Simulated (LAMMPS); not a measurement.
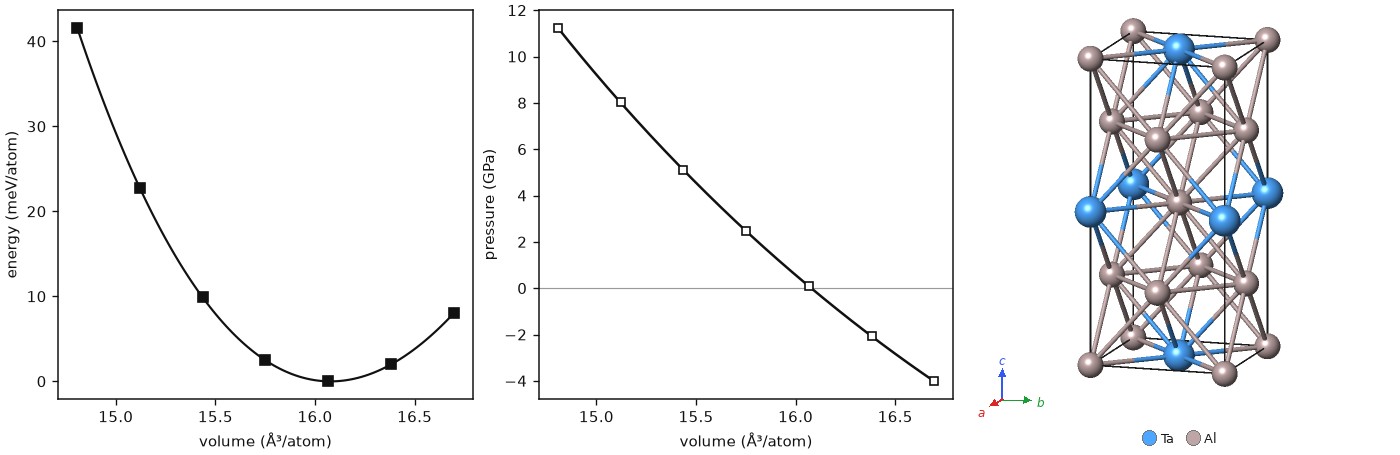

Method: interatomic potential or force field; energies at scaled volumes of the given cell, shape and fractions fixed unless a setting frees them, counted from the fit's minimum, third-order Birch-Murnaghan fit (LAMMPS 22 Jul 2025 update 4).

method MEAM; potentials library.meam.

Cell as given: a = 5.061 Å, b = 5.061 Å, c = 5.061 Å, α = 135.39°, β = 135.39°, γ = 64.92°; 4 atoms.

Caption: Energy and pressure against volume for TaAl₃, space group I4/mmm (No. 139). The conventional cell is drawn beside the plot.

A third-order Birch–Murnaghan fit gives V0 = 16.08 Å³/atom, B0 = 115 GPa and B′ = 4.1. The energy is 41.63 meV/atom at volume 14.81 Å³/atom and 8.00 meV/atom at 16.70 Å³/atom; the lowest computed point is at volume 16.07 Å³/atom (0.00 meV/atom), and no other minimum shows. The pressure falls from 11.25 GPa at volume 14.81 Å³/atom to −4.02 GPa at 16.70 Å³/atom, and changes sign near 16.08 Å³/atom.

Note: cross terms by mixing rule; the atomic fractions, and in a volume scan the shape, are frozen while scaling, which makes layered, chain and framework solids too stiff.

Time and hardware: the LAMMPS run behind this took 0.09 s (wall time) on one thread of Arm Neoverse V2. The command was `lmp -in in.lammps -log none -nocite`. The host was shared with other jobs.
